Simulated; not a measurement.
```yaml
crystal:
  lattice:
    - [3.80005, 0.00000, 0.00000]
    - [0.00000, 3.80005, 0.00000]
    - [0.00000, 0.00000, 9.34060]
  atoms:
    - { symbol: V, position: [0.00000, 0.00000, 0.00000] }
    - { symbol: V, position: [0.00000, 0.00000, 0.50000] }
    - { symbol: Pb, position: [0.50000, 0.50000, 0.28540] }
    - { symbol: Pb, position: [0.50000, 0.50000, 0.78540] }
    - { symbol: O, position: [0.50000, 0.00000, 0.44030] }
    - { symbol: O, position: [0.50000, 0.00000, 0.94030] }
    - { symbol: O, position: [0.00000, 0.50000, 0.44030] }
    - { symbol: O, position: [0.00000, 0.50000, 0.94030] }
    - { symbol: O, position: [0.00000, 0.00000, 0.17900] }
    - { symbol: O, position: [0.00000, 0.00000, 0.67900] }
```

Space group P4mm; not relaxed (largest force 0.4 eV/Å); computed pressure about −3 GPa in this cell; computed without spin polarisation.

These are results of DFT, PBEsol, PAW, plane waves, scalar-relativistic, not measurements.

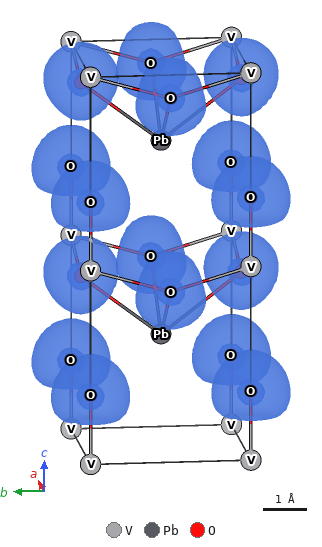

VPbO3. Isosurface of the electron localisation function at 0.65 (blue), seen at an oblique angle. Only the valence region is drawn (cores and ρ < 0.01 e/Å³ removed). Sticks mark near contacts.

In a PAW calculation such maps are meaningful between the atoms, not at the nuclei.

> What do the ELF domains correspond to?

The ELF exceeds this value in six regions wrapped around O (the valence shell of each), counted in one cell of 10 atoms. Regions shared between cells count once. Profiles from the grid: V–O (1.67 Å): the ELF peaks at about 0.80 in the valence shell of O, 0.5 Å from its nucleus, and is about 0.30 at the midpoint. Pb–O (2.39 Å): the ELF is about 0.15 at the midpoint (no localised pair shows between them).

Timing: the run behind this (10 atoms in its input) took 3.9 s of wall time on 4 threads of Arm Neoverse V2, with a peak memory of 0.47 GiB. Launch command: `dft run input.yaml --threads 4 --pin off --max-ram 9216MiB --backend cpu --events-out ev --progress --plain --runs-dir out`. The host was shared with other jobs. The program was a development build.
